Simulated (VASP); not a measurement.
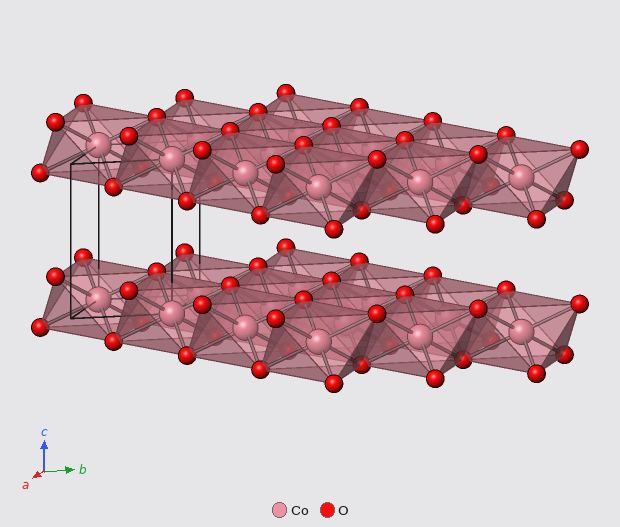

Polyhedra are drawn about Co (bonds: Co–O below 2.1 Å); other atoms are plain spheres.

CoO₂ (space group P-3m1, No. 164): an entry of the Crystallography Open Database, as set up for an electronic-structure calculation.

What figure surrounds each Co atom, and what does it share with the other drawn polyhedra?

Answer. Co: CoO6 octahedron, sharing edges with six neighbours.

What is the connectivity of the polyhedra: isolated, groups, chains, layers or framework?

Answer. They form layers of edge-sharing octahedra parallel to (001).

How far apart are the centres of linked polyhedra?

Answer. Centre to centre across a shared edge: 2.82 Å.

Cost: the PBE single point behind this (3 atoms in its input) took 63 s on one MPI rank of Intel Xeon Platinum 8488C (Sapphire Rapids). Command: `mpirun -np 1 vasp_std > vasp.out`. The host was shared, so the time is rough.
